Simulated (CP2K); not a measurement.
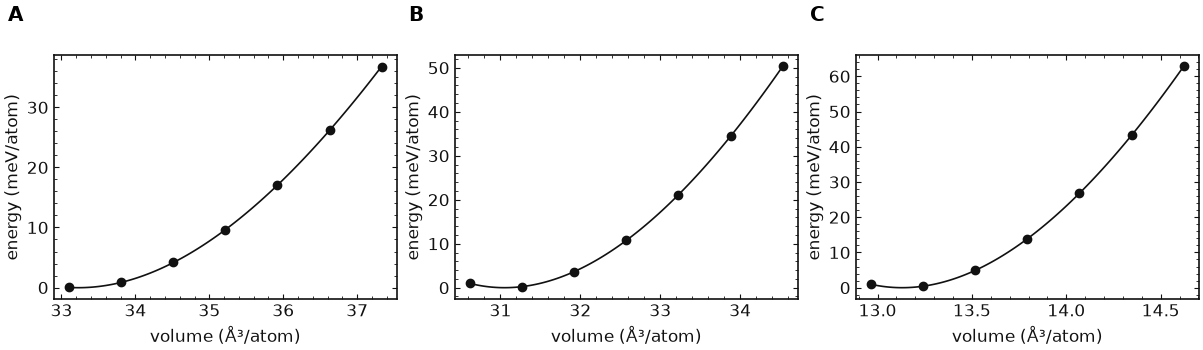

Each panel shows the energy against volume for one of these solids: BaS, Fm-3m (No. 225); CsPbCl₃, Pm-3m (No. 221); Cu₃N, Pm-3m (No. 221).

Calculation (CP2K 2026.2): DFT in Gaussian orbitals with a plane-wave density, no spin polarisation; energies at scaled volumes of the given cell, shape and fractions fixed, counted from the fit's minimum, third-order Birch-Murnaghan fit. Level: LDA.

Q: Which panel belongs to which solid?

A: A is CsPbCl₃ (energy from 0.04 meV/atom to 36.77 meV/atom, V0 33.23 Å³/atom, B0 29.1 GPa); B is BaS (energy from 0.25 meV/atom to 50.30 meV/atom, V0 31.05 Å³/atom, B0 50.3 GPa); C is Cu₃N (energy from 0.44 meV/atom to 62.78 meV/atom, V0 13.13 Å³/atom, B0 146 GPa).

For CsPbCl₃, limits of the calculation: the fit and the printed pressures don't fully agree, or the minimum lies near the end of the range; spin-orbit coupling left out, heavy elements.

Run times: 3 timed runs behind this (LDA equation of state; inputs of 2 to 5 atoms) needed 48 s to 8.2 min of wall time each, on 1 to 4 threads of Arm Neoverse V1 or Arm Neoverse V2. The hosts were shared with other jobs.
